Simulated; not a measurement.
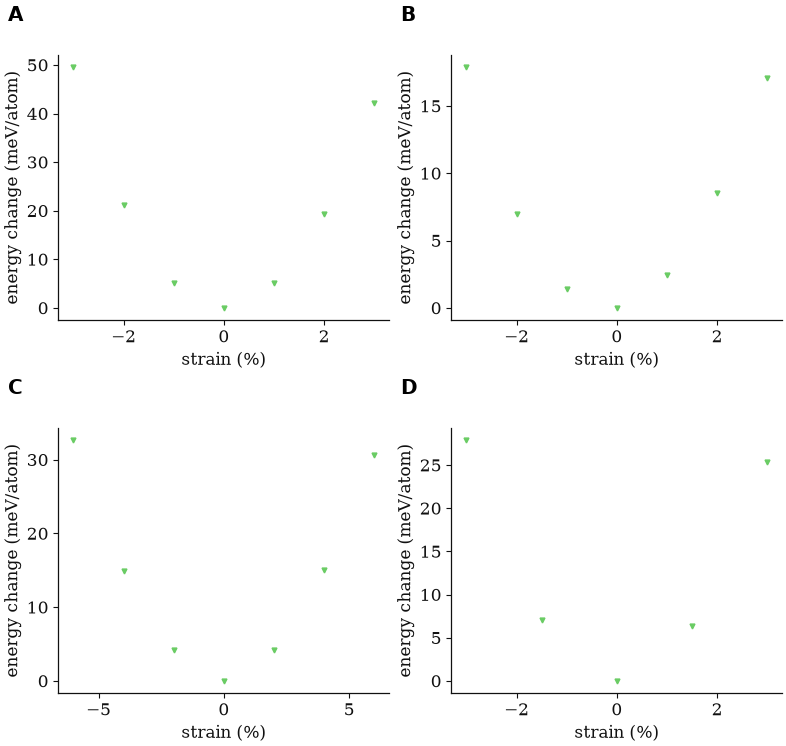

Each panel shows the energy change against strain for one of these solids: Ag, P6_3/mmc (No. 194), 17.3 Å³/atom, strain kind biaxial ab; Hf₂S, P6_3/mmc (No. 194), 19.4 Å³/atom, strain kind biaxial ab; Ti, Fm-3m (No. 225), 17.4 Å³/atom, strain kind biaxial ab; TiAl₃, I4/mmm (No. 139), 15.7 Å³/atom, strain kind isotropic.

Computed with an electronic-structure code: energy, stress and cell of a relaxed crystal along a series of strains, atoms and what the cell freedom names relaxed within the symmetry; stress is positive in compression; plane waves with PAW datasets, Γ-centred k mesh; energies extrapolated to zero smearing. Level: r2SCAN, no spin polarisation.

Q: Match the panels to the solids.

A: A is TiAl₃ (energy change from 0.00 meV/atom to 49.52 meV/atom); B is Ag (energy change from 0.00 meV/atom to 17.87 meV/atom); C is Ti (energy change from 0.00 meV/atom to 32.63 meV/atom); D is Hf₂S (energy change from 0.00 meV/atom to 27.87 meV/atom).

For Ag, limits of the calculation: given cell holds a small stress on this mesh.

Wall-clock times: r2SCAN single point (10 runs, 2 to 8 atoms), 11 to 46 s each; r2SCAN cell relaxation (16 runs, 2 to 6 atoms), 50 s to 4.1 min each. They ran on one thread of various AMD EPYC, Arm Neoverse and Intel Xeon processors. The times give a sense of scale, and aren't a controlled comparison. The hosts were shared, and the program was a development build.
